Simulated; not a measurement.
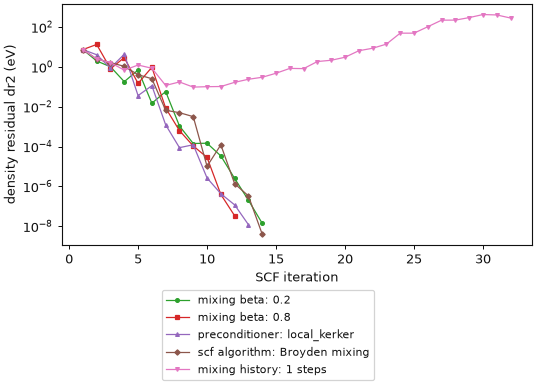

The same cell was run with different SCF settings; each curve is one run.
System: Al₃Ni₅ (Cmmm, 8 atoms in the cell).
Method: DFT PBE, scalar-relativistic, plane waves, PAW; cutoff 420 eV, 8×8×10 k-mesh, Gaussian smearing of 0.1 eV, no spin polarisation.

### Which runs converged, and in how many iterations?

“mixing beta: 0.8” converged in 12 iterations. “preconditioner: local_kerker” converged in 13 iterations. “mixing beta: 0.2” converged in 14 iterations. “scf algorithm: Broyden mixing” converged in 14 iterations. “mixing history: 1 steps” was cut off by the time limit at iteration 32 (divergence).

The converged runs agree in energy within 1 meV per atom.

Time and hardware: 5 timed runs behind this (1 unconverged or failed) lasted 50 s to 4.8 min of wall time each (median 55 s), on 2 threads of Intel Xeon at 2.5 GHz (Skylake/Cascade Lake). Shared hosts; development build.
